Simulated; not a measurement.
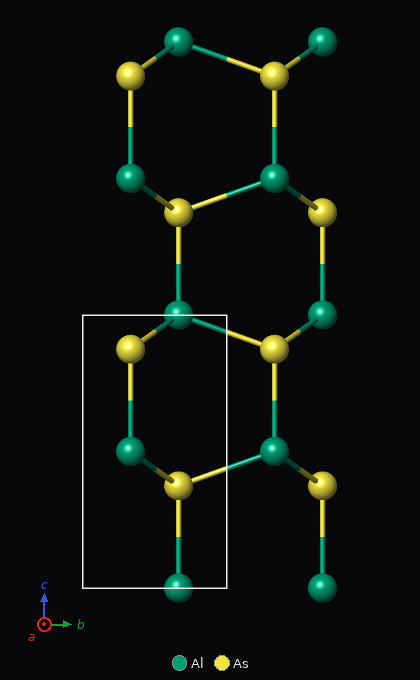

Projection along an edge of the hexagonal mesh, stacking direction c upwards. Every atom sits on one of the three columns of the mesh; call them A, B, C in the order in which they first turn up. The sequence starts with the first layer at or above the cell's origin.

System AlAs (space group P6_3mc, No. 186); source of the atomic positions: coordinates from a relaxation in a fixed cell with the program, DFT PBE, scalar-relativistic, plane waves, PAW.

**List the layers of one repeat.**

Al(A) – As(A) – Al(B) – As(B) (four layers in 6.58 Å).

**How are the As layers alone stacked?**

As layers alone: AB, the hexagonal close-packed type.

**Which positions between or in the As layers do the other atoms fill?**

Al: two tetrahedral sites (per hexagonal cell).

**What short polytype symbol fits?**

Polytype symbol 2H, the symbol of a tetrahedral polytype (number of double layers in the repeat and lattice).

Heights of the layers:

| layer | atoms (column) | height (Å) | to next (Å) |
| --- | --- | --- | --- |
| 1 | Al(A) | 0.00 | 2.46 |
| 2 | As(A) | 2.47 | 0.83 |
| 3 | Al(B) | 3.29 | 2.46 |
| 4 | As(B) | 5.76 | 0.83 |

Cost: the PBE relaxation behind this (4 atoms in its input) needed 10 s of wall time on one thread of Arm Neoverse V2. Command: `dft run input.yaml --threads 1 --pin off --max-ram 2560MiB --backend cpu --events-out ev --progress --plain --runs-dir out`. The host was shared, and the program was a development build.
